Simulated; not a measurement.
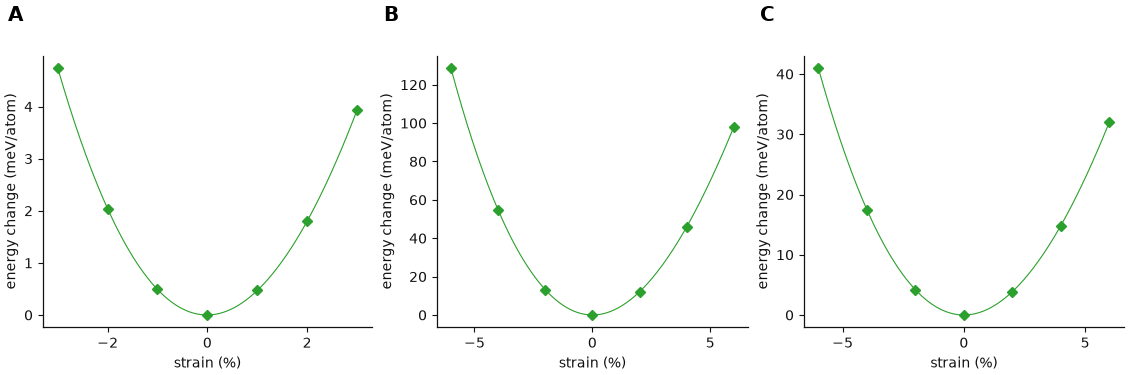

Each panel shows the energy change against strain for one of these solids: AlGaN₂, P-4m2 (No. 115), 11.2 Å³/atom, strain kind uniaxial a; MgTe, P6_3/mmc (No. 194), 26.7 Å³/atom, strain kind uniaxial a; SiNi₂, P6_3/mmc (No. 194), 11.0 Å³/atom, strain kind biaxial ab.

Calculation: energy, stress and cell of a relaxed crystal along a series of strains, atoms and what the cell freedom names relaxed within the symmetry; stress is positive in compression; plane waves with PAW datasets, Γ-centred k mesh; energies extrapolated to zero smearing. Level: PBE, no spin polarisation.

> Match the panels to the solids.

A is MgTe (energy change from 0.00 meV/atom to 4.74 meV/atom); B is SiNi₂ (energy change from 0 meV/atom to 129 meV/atom); C is AlGaN₂ (energy change from 0.00 meV/atom to 40.99 meV/atom).

For SiNi₂, limits of the calculation: no spin polarisation, a magnetic state may lie lower.

Timing: 21 timed runs behind this (inputs of 4 to 6 atoms) took 2 s to 2.7 min of wall time each (median 27 s), on one thread of Intel Xeon 6975P-C (Granite Rapids) or Intel Xeon Platinum 8259CL (Skylake/Cascade Lake). The hosts were shared, and the program was a development build.
